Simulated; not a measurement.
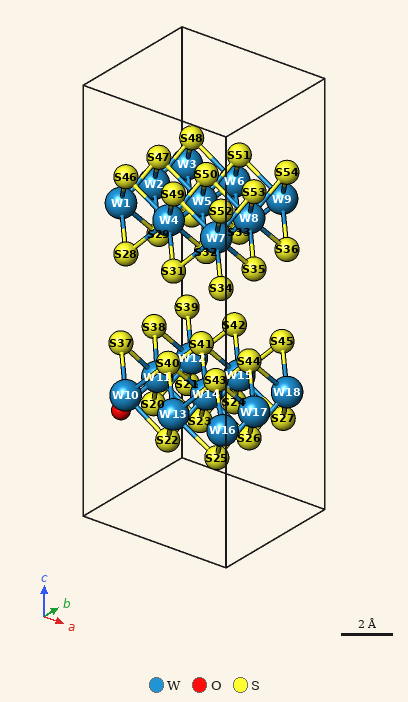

The structure as given in the input (ball-and-stick view of the cell of the calculation, with the vacuum cut short, seen slightly off an axis; atoms are numbered from 1 in the order of the input). An atom can appear more than once, as a periodic image.

# Single-point calculation of W₁₈S₃₅O (part 1 of 3)

W₁₈S₃₅O (defect cell, 54 atoms in the cell), computed with DFT PBE, scalar-relativistic, plane waves, PAW, spin-polarised.

The structure derives from a Materials Project entry. Figures and captions count atoms from 1; the log counts them from 0 in places.

**The program's output**
```
Engine: dft, x86_64-unknown-linux-gnu
Pseudopotentials: kind: paw
Pseudopotential: W, paw, valence charge 14, recommended cutoff 420 eV (normal), W.paw
Pseudopotential: O, paw, valence charge 6, recommended cutoff 420 eV (normal), O.paw
Pseudopotential: S, paw, valence charge 6, recommended cutoff 420 eV (normal), S.paw
Functional definition: PBE
  parameter kappa = 0.804
  parameter beta = 0.06672455060314922
  exchange = pbe_x(kappa = kappa, mu = beta*pi^2/3)
  correlation = pbe_c(beta = beta)
Crystal: 54 atoms, lattice volume = 1869.299 Å³
Basis set: ecut = 420 eV, 36463 PW (Γ), exchange–correlation on 128×128×320 points (8 copies of the dense FFT grid, shifted against one another)
Bands: 289, of which v1, the nominal top of the filled ones, is band 234 counted from 1 (233 counted from 0)
Symmetry: 1 space group operations
Space group: P1 (ITA 1), of the structure as read, at distance tolerance 1.2e-4 Å
Magnetic group: BNS 1.1 (UNI 1), of the structure as read, at distance tolerance 1.2e-4 Å
k-points: 5 of 9 (time reversal used)
Non-local potential: W, projectors of the file, l = 0: 3, l = 1: 2, l = 2: 2, l = 3: 1
Non-local potential: O, projectors of the file, l = 0: 2, l = 1: 2, l = 2: 1
Non-local potential: S, projectors of the file, l = 0: 2, l = 1: 2, l = 2: 2
PAW form: soft (Blöchl's): semilocal exchange-correlation on the pseudo side does not see the compensation charge
PAW one-centre angular grid: W, 590 points (default); XC on 64 Gauss nodes
PAW one-centre angular grid: O, 110 points (default); XC on 64 Gauss nodes
PAW one-centre angular grid: S, 110 points (default); XC on 64 Gauss nodes
Starting moments: Σ|m| = 0.8 μB on 4 of 54 sites
Initial wavefunctions: pseudopotential atomic-orbital guess
Functional: x = pbe(κ = 0.804, μ = 0.2195149727645171), c = pbe(β = 0.06672455060314922)
SCF iter   1: F=—  HF=-219114.893313 eV  |F-HF|=—  |Δ(HF+E_count)|=         —  Δρ=1.78e-2 (↑1.76e-2 ↓1.78e-2)  dr2=2.57e1  dr2_m=5.16e-2  M=0.000 μB ∫|m|=0.140 μB  β_m=0.30  ethr=3.10e-3  ⟨swp⟩=7.2  Hψ=13168  notcnv=0
Mixer restart at iter 1: flushing history
preconditioner: auto → Resta (q_TF=auto, 2.166 Å⁻¹)  ε∞=4.2  [insulator: Δε(μ)=1.468 eV  Ē_g=8.600 eV  σ=0.050 eV  W_gap=1.00  n_scr=334 (ndim 8)  ℏωp=15.4 eV  f_vac=0.446  D(μ)=0.00/eV (n_scr^D=0)  ε∞_Penn≈4.2  vacuum switching on, ρ_ref=5.4e-3 e/Å³]
spin=Collinear: Resta preconditioning applied to the charge; magnetization (m = ρ↑ − ρ↓) channel mixes plain (no charge-response kernel on spin).
SCF iter   2: F=—  HF=-219111.451746 eV  |F-HF|=—  |Δ(HF+E_count)|=    3.44e0  Δρ=1.10e-2 (↑1.09e-2 ↓1.10e-2)  dr2=9.82e0  dr2_m=2.63e-2  M=0.000 μB ∫|m|=0.105 μB  β_m=0.48  ethr=3.10e-3  ⟨swp⟩=2.0  Hψ=5036  notcnv=0  defer=464
SCF iter   3: F=—  HF=-219110.172778 eV  |F-HF|=—  |Δ(HF+E_count)|=    1.28e0  Δρ=4.22e-3 (↑4.16e-3 ↓4.22e-3)  dr2=1.31e0  dr2_m=3.26e-3  M=0.000 μB ∫|m|=0.047 μB  β_m=0.54  ethr=2.10e-3  ⟨swp⟩=2.4  Hψ=4606  notcnv=0  defer=464
SCF iter   4: F=—  HF=-219110.145577 eV  |F-HF|=—  |Δ(HF+E_count)|=   2.72e-2  Δρ=1.34e-3 (↑1.34e-3 ↓1.30e-3)  dr2=1.69e-1  dr2_m=1.68e-4  M=0.000 μB ∫|m|=0.023 μB  β_m=0.61  ethr=2.79e-4  ⟨swp⟩=3.1  Hψ=4715  notcnv=0  defer=470
SCF iter   5: F=—  HF=-219110.143140 eV  |F-HF|=—  |Δ(HF+E_count)|=   2.44e-3  Δρ=4.51e-4 (↑4.51e-4 ↓4.47e-4)  dr2=3.01e-2  dr2_m=6.52e-6  M=0.000 μB ∫|m|=0.012 μB  β_m=0.69  ethr=3.61e-5  ⟨swp⟩=2.0  Hψ=4430  notcnv=0  defer=470
SCF iter   6: F=—  HF=-219110.147468 eV  |F-HF|=—  |Δ(HF+E_count)|=   4.33e-3  Δρ=2.75e-4 (↑2.74e-4 ↓2.75e-4)  dr2=1.59e-2  dr2_m=1.30e-6  M=0.000 μB ∫|m|=0.004 μB  β_m=0.65  ethr=6.44e-6  ⟨swp⟩=2.0  Hψ=4323  notcnv=0  defer=470
SCF iter   7: F=—  HF=-219110.147119 eV  |F-HF|=—  |Δ(HF+E_count)|=   3.48e-4  Δρ=1.14e-4 (↑1.12e-4 ↓1.14e-4)  dr2=2.01e-3  dr2_m=4.81e-7  M=0.000 μB ∫|m|=0.002 μB  β_m=0.73  ethr=3.40e-6  ⟨swp⟩=2.1  Hψ=4027  notcnv=0  defer=470
SCF iter   8: F=—  HF=-219110.147452 eV  |F-HF|=—  |Δ(HF+E_count)|=   3.32e-4  Δρ=8.37e-5 (↑8.37e-5 ↓8.36e-5)  dr2=1.61e-3  dr2_m=3.05e-8  M=0.000 μB ∫|m|=0.001 μB  β_m=0.59  ethr=4.30e-7  ⟨swp⟩=3.0  Hψ=5056  notcnv=0  defer=470
SCF iter   9: F=—  HF=-219110.147256 eV  |F-HF|=—  |Δ(HF+E_count)|=   1.96e-4  Δρ=2.02e-5 (↑2.02e-5 ↓1.98e-5)  dr2=3.75e-5  dr2_m=1.93e-8  M=0.000 μB ∫|m|=0.000 μB  β_m=0.75  ethr=3.43e-7  ⟨swp⟩=2.0  Hψ=3894  notcnv=0  defer=470
SCF iter  10: F=—  HF=-219110.147280 eV  |F-HF|=—  |Δ(HF+E_count)|=   2.42e-5  Δρ=9.53e-6 (↑9.32e-6 ↓9.53e-6)  dr2=1.73e-5  dr2_m=2.33e-9  M=0.000 μB ∫|m|=0.000 μB  β_m=0.70  ethr=8.01e-9  ⟨swp⟩=2.4  Hψ=4572  notcnv=0  defer=470
SCF iter  11: F=—  HF=-219110.147279 eV  |F-HF|=—  |Δ(HF+E_count)|=   1.48e-6  Δρ=5.31e-6 (↑5.31e-6 ↓5.25e-6)  dr2=6.52e-6  dr2_m=5.71e-10  M=0.000 μB ∫|m|=0.000 μB  β_m=0.69  ethr=3.70e-9  ⟨swp⟩=2.0  Hψ=4510  notcnv=0  defer=470
SCF iter  12: F=—  HF=-219110.147280 eV  |F-HF|=—  |Δ(HF+E_count)|=   9.52e-7  Δρ=2.43e-6 (↑2.43e-6 ↓2.39e-6)  dr2=9.85e-7  dr2_m=1.01e-10  M=0.000 μB ∫|m|=0.000 μB  β_m=0.66  ethr=1.39e-9  ⟨swp⟩=2.0  Hψ=4510  notcnv=0  defer=470
SCF iter  13: F=—  HF=-219110.147280 eV  |F-HF|=—  |Δ(HF+E_count)|=   9.97e-8  Δρ=9.68e-7 (↑9.56e-7 ↓9.68e-7)  dr2=1.74e-7  dr2_m=1.80e-11  M=0.000 μB ∫|m|=0.000 μB  β_m=0.64  ethr=2.10e-10  ⟨swp⟩=2.0  Hψ=4510  notcnv=0  defer=470
SCF iter  14: F=-219110.147280 eV  HF=-219110.147280 eV  |F-HF|=2.93e-8  |Δ(HF+E_count)|=   2.64e-8  Δρ=5.27e-7 (↑5.18e-7 ↓5.27e-7)  dr2=4.76e-8  dr2_m=1.93e-12  M=0.000 μB ∫|m|=0.000 μB  ethr=2.14e-11  ⟨swp⟩=13.8  Hψ=16696  notcnv=0
SCF 1 converged in 14 iterations: F = -219110.147280 eV  dr2 = 4.76e-8
  greatest PAW one-centre occupation: 1.000 electrons in one spin orbital (limit 2), on the W atom at site 10 (counted from 0), in its partial waves of l = 0
```

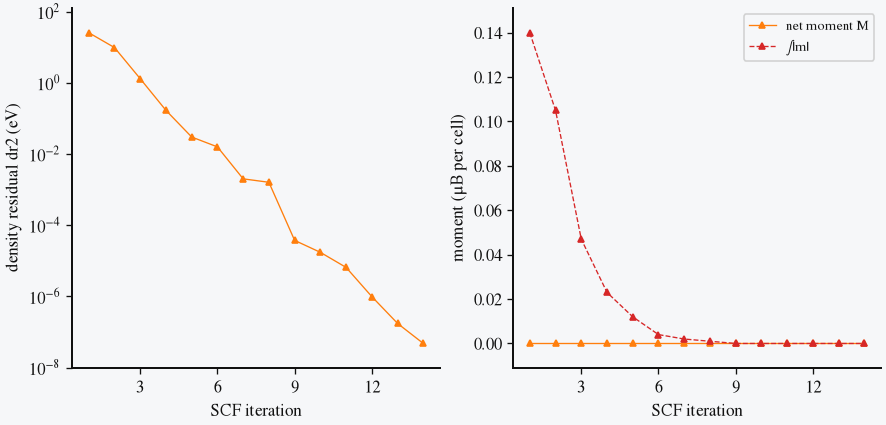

Convergence of the self-consistent field: density residual dr2 and magnetic moment against the SCF iteration. The residual falls at every step. The net moment stays at 0.0 μB per cell, and ∫|m| falls to zero.

```
WARN: the starting moments were not kept: the SCF closed with an absolute magnetisation of 7.1e-6 μB, where they sum to 0.8 μB in size (4 sites). That is at most 0.1 of that sum. Measured as dr2_m measures the in/out step, that magnetisation stands 5.7e-13 eV from none, at or under the dr2_threshold of 1.0e-7 eV: it is no larger than a step whose dr2_m would equal this threshold. The system may hold no moment; this SCF shows only that its start led to no more than that. To try another start: raise the starting moments (crystal.atoms[].spin, magnetization.per_species, magnetization.initial_magnetization, or on a non-collinear deck that types none of these the spinor_matrix: blocks that start its atoms; where the total moment is fixed, keep their sum and leave initial_magnetization as it is; typed ones take the place of any that the run laid by itself, positive ones on a crystal's lanthanoids without a Hubbard term where scf.initial_density.shell_occupations: [] is typed) or, if the notice of its spin-set hold's release reads "site moments contracting" or "site moments show no strong build", lengthen the hold (scf.mixing.spin_hold: { on: { confirm: 4 } }). Each may lead to a state that holds a moment. A second SCF, from the converged charge density, with the starting moments and any scf.initial_density.shell_occupations laid on it anew, would have followed, and was not run: the deck does not ask for one (magnetization.retry_lost_moments is false, the default). To let it run, set magnetization.retry_lost_moments: true and run the deck again, where that key's refused combinations let it; where memory then withholds it, that run's warning says so.
SCF converged after 14 iterations
Magnetization: 0.0000 μB (234.0000 up, 234.0000 down)
Absolute magnetization: 0.0000 μB (∫|ρ↑−ρ↓|, with the PAW one-centre terms)
Spin contamination: 0.0000 ħ² per cell (⟨S²⟩ above its minimum at these occupations)
Per-site moments (μB) at R_I (Å): [(5.735248712044966e-8, 0.9977776841590902), (5.3571372453820755e-8, 0.9977686042102146), (6.437675348008481e-8, 0.9977730595634984), (5.528643203571307e-8, 0.9977703091730896), (6.179489048881742e-8, 0.997770263563018), (6.787616977165581e-8, 0.9977717922855974), (5.55060585323257e-8, 0.9977645726486275), (6.307463524644675e-8, 0.9977904116677511), (5.350671682588503e-8, 0.9977687945881929), (-2.4079943005163395e-7, 0.8593392851855477), (-2.1270431396352708e-7, 0.8593194087046173), (1.334476793970352e-9, 0.9954798654826373), (1.0022622186061556e-9, 0.9953621911605336), (-1.2541695521070814e-7, 0.9969069554608697), (-1.7531877677071573e-8, 0.9954502614377178), (-2.2946648188455912e-7, 0.8593565058600278), (-1.2488480663527162e-7, 0.996942036988507), (-1.2165229041843992e-7, 0.996949425671256), (-2.2916227916516788e-7, 0.8593194087046173), (1.0008831791510929e-7, 0.996942036988507), (1.059285105114897e-7, 0.9969801558718283), (1.0358784404777835e-7, 0.9969762840652651), (1.0068491335138097e-7, 0.9969069554608697), (2.805878128817257e-8, 0.9975300505781572), (1.0083693029490109e-7, 0.997024641532245), (6.820259449639723e-8, 0.9996519089316896), (1.0836639254160327e-7, 0.996949425671256), (-3.109366776944173e-8, 0.9977975715047205), (-3.117810782216109e-8, 0.997797249619109), (-3.3525170211835454e-8, 0.9977847407231516), (-3.348153292634931e-8, 0.9977797258467083), (-3.338310440381088e-8, 0.9977943046396659), (-3.29989586893664e-8, 0.9977820827885627), (-3.151008160136473e-8, 0.9977931132043074), (-3.195108057243423e-8, 0.9977952743514278), (-3.307866870126473e-8, 0.997796397983619), (1.8757893922660715e-7, 1.0007015965565067), (1.0829487298562191e-7, 0.9949924149846101), (1.1640106286637673e-7, 0.9949578032518307), (1.1494998639567173e-7, 0.9949233166499899), (1.1222307472507235e-7, 0.9949969075715847), (4.915466729702129e-8, 0.9953621911605336), (1.1056071215246177e-7, 0.9949035533974631), (8.376470544590697e-8, 0.999916916288144), (1.1592454341644525e-7, 0.9949776072635058), (-2.9891557418785684e-8, 0.9977703091730896), (-2.8863053762636565e-8, 0.9977686042102146), (-2.9420895417267364e-8, 0.9977734656694408), (-3.041292298687803e-8, 0.997772598457422), (-2.9711510363456392e-8, 0.9977775182125459), (-2.9511186494408435e-8, 0.9977717922855974), (-2.98565192950397e-8, 0.9977645726486275), (-2.847313591620016e-8, 0.9977733055288224), (-3.101661478214737e-8, 0.9977771195865012)]
Free energy (F): -219110.147280 eV
Harris-Foulkes:  -219110.147280 eV  (|F-HF|=2.93e-8)
Internal energy: -219110.147280 eV  (E = F + TS)
E sigma→0 (E₀):  -219110.147280 eV
Fermi energy:    3.767729 eV
--- Per-component energies (eV) ---
  E_band       = -7231.103071
  E_kinetic    = 12032.547479
  E_local      = -230673.706255  (includes V_loc(G=0)·N_el)
  E_nonlocal   = 1049.193145
  E_hartree    = 110141.131485
  E_xc         = -8283.880399
  E_vxc        = -7461.354304  (∫ρ·V_xc dr)
  E_paw        = -175291.929300  (= ΣΔE_a)
  E_vpaw       = -2460.065760  (= ΣTr[D̂ρ^β])
  E_aug_tail   = 0.001366  (compensation charges beyond the density's cutoff)
  E_ewald      = 71916.495199
  E_smearing   = -0.000000  (= −TS)
  E_closure    = 0.000000  (closes the sum)
  Σ components = -219110.147280   (vs F -219110.147280, Δ=0.00e0)
--- Forces (eV/Å), atoms counted from 1 ---
  atom   1  W      0.00024076    -0.00017677     0.00024356
  atom   2  W     -0.00058825    -0.00004373     0.00036456
  atom   3  W     -0.00046740    -0.00024439     0.00040175
  atom   4  W     -0.00027873     0.00033595     0.00036174
  atom   5  W      0.00041125    -0.00041677     0.00037149
  atom   6  W     -0.00041042    -0.00008024     0.00022131
  atom   7  W      0.00003064     0.00065445     0.00037922
  atom   8  W      0.00017222     0.00022880     0.00008439
  atom   9  W      0.00086005    -0.00027209     0.00038298
  atom  10  W      0.01177153    -0.01168895     0.00187035
  atom  11  W     -0.00379581     0.02005488     0.00161937
  atom  12  W      0.00878534    -0.00025486     0.00021564
  atom  13  W      0.00144989    -0.00169051     0.00095538
  atom  14  W      0.01299655     0.00164091    -0.00235263
  atom  15  W     -0.01201201     0.00405411     0.00108887
  atom  16  W     -0.01573428    -0.00913114     0.00047514
  atom  17  W     -0.00860866     0.00433326    -0.00240404
  atom  18  W      0.00659966    -0.00566801    -0.00187183
  atom  19  O      0.00117974    -0.00013069     0.01009589
  atom  20  S     -0.00406727     0.00213749    -0.00073962
  atom  21  S      0.00002502    -0.00423290    -0.00148385
  atom  22  S      0.00270083     0.00320975    -0.00181922
  atom  23  S      0.00259287    -0.00043179    -0.00033464
  atom  24  S     -0.00209868    -0.00139544    -0.00026977
  atom  25  S     -0.00417440     0.00593486     0.00009000
  atom  26  S      0.00119266    -0.00156839    -0.00812972
  atom  27  S      0.00230090    -0.00509050     0.00081377
  atom  28  S      0.00013949    -0.00032297     0.00102840
  atom  29  S     -0.00016030     0.00014514     0.00112257
  atom  30  S     -0.00049752    -0.00011142     0.00015799
  atom  31  S     -0.00007665     0.00028390     0.00018433
  atom  32  S      0.00039260     0.00008045     0.00032307
  atom  33  S      0.00022104    -0.00006540     0.00036691
  atom  34  S     -0.00006349    -0.00007819     0.00097802
  atom  35  S     -0.00026528     0.00027646     0.00010529
  atom  36  S      0.00022391    -0.00025463     0.00020753
  atom  37  S      0.00155699     0.00046615     0.00156255
  atom  38  S     -0.00239942     0.00317818    -0.00203414
  atom  39  S      0.00107147    -0.00274849     0.00012975
  atom  40  S      0.00233885     0.00117420    -0.00016489
  atom  41  S     -0.00004213     0.00046193    -0.00148358
  atom  42  S     -0.00230844    -0.00154655    -0.00324441
  atom  43  S     -0.00404559     0.00332048    -0.00084676
  atom  44  S      0.00120261    -0.00192369     0.00153363
  atom  45  S      0.00157512    -0.00244140    -0.00296147
  atom  46  S      0.00016526    -0.00025993     0.00036876
  atom  47  S     -0.00009314     0.00016410     0.00028855
  atom  48  S     -0.00035541    -0.00006932     0.00020437
  atom  49  S     -0.00007890     0.00021298     0.00023661
  atom  50  S      0.00045926     0.00017665     0.00014186
  atom  51  S      0.00019059    -0.00005749     0.00005594
  atom  52  S     -0.00006266    -0.00010522     0.00047130
  atom  53  S     -0.00034880     0.00034299     0.00037963
  atom  54  S      0.00018788    -0.00036597     0.00026411
  max |Σ_I F_I| component: 6.01e-6 eV/Å
--- Band table (eV; the first three rows and the last of 10) ---
  k-point 0 ↑: bands = ["-71.3538", "-71.3430", "-71.3429", "-71.1526", "-71.1464", "-71.1462", "-71.1428", "-71.1304", "-71.1303", "-71.1303", ... 79 levels left out ..., "-9.7733", "-9.7730", "-9.7701", "-9.7692", "-9.7691", "-9.7691", "-9.7642", "-9.7638", "-9.7508", "-9.6995", "-9.6990", "-9.5741", "-9.5157", "-9.4972", "-9.4972", "-9.4414", "-9.3893", "-9.3893", "-9.3240", "-3.5593", "-3.4742", "-3.2267", "-3.2266", "-3.1307", "-2.9553", "-2.9357", "-2.9356", "-2.9303", "-2.9302",
      "-2.9290", "-2.9253", "-2.9174", "-2.9174", "-2.9132", "-2.9130", "-2.8751", "-2.8749", "-2.5162", "-2.5162", "-2.5007", "-2.5007", "-1.9641", "-1.9442", "-1.9440", "-1.7272", "-1.7090", "-1.7087", "-1.7012", "-1.6852", "-1.6852", "-1.6642", "-1.6639", "-1.6638", "-1.6638", "-1.6637", "-1.6637", "-1.6490", "-1.6490", "-1.6440", "-1.6403", "-1.6331", "-1.6315", "-1.6314", "-1.6169", "-1.6167", "-1.6029", "-1.6028", "-1.5415", "-1.5412",
      "-1.1692", "-1.0593", "-1.0593", "-1.0586", "-0.8693", "-0.8688", "-0.4179", "-0.4175", "-0.4000", "-0.3998", "-0.2490", "-0.2358", "-0.2357", "-0.2357", "-0.2356", "-0.2356", "-0.2356", "-0.1876", "-0.1870", "-0.1508", "-0.0368", "-0.0367", "-0.0141", "-0.0141", "0.3690", "0.4434", "0.4434", "0.5139", "0.5589", "0.7541", "0.7549", "0.7880", "0.8416", "0.8748", "0.8749", "0.8827", "0.8866", "0.8866", "0.9217", "0.9460",
      "0.9518", "0.9523", "0.9980", "0.9989", "1.1562", "1.1749", "1.1758", "1.2123", "1.2123", "1.2197", "1.2198", "1.2199", "1.2200", "1.2200", "1.2201", "1.2333", "1.2335", "1.3154", "1.5394", "1.6164", "1.6165", "1.6227", "1.6227", "1.6228", "1.6250", "1.6453", "1.6456", "1.7191", "1.7479", "1.7482", "2.7284", "2.7640", "2.7644", "2.8182", "2.8182", "2.9840", "4.5525", "4.5526", "4.6450", "4.6451",
      "5.2481", "5.2492", "5.2909", "5.3071", "5.3075", "5.3349", "5.3353", "5.3485", "5.3630", "5.3669", "5.3677", "5.3764", "5.3764", "5.3765", "5.3768", "5.3776", "5.3778", "5.4545", "5.4731", "5.4735", "5.5000", "5.5006", "5.5228", "5.5834", "5.6492", "5.6493", "5.6998", "5.6998", "5.8107", "5.8107", "5.8443", "5.8443", "6.0275", "6.1137", "6.1138", "6.2639", "6.2642", "6.3475", "6.3540", "6.3545",
      "6.4337", "6.4337", "6.4566", "6.4995", "6.5039", "6.5042", "6.6179", "6.6186", "6.7755", "6.8289", "6.8289"]
```

A run of the calculation behind this (54 atoms in its input) took 4.4 min on 8 threads of Arm Neoverse V2, with a peak memory of 12 GiB. Launch command: `dft run input.yaml --threads 8 --pin off --max-ram 16384MiB --backend cpu --events-out ev --progress --plain --runs-dir out`. The host was shared with other jobs. The program was a development build.
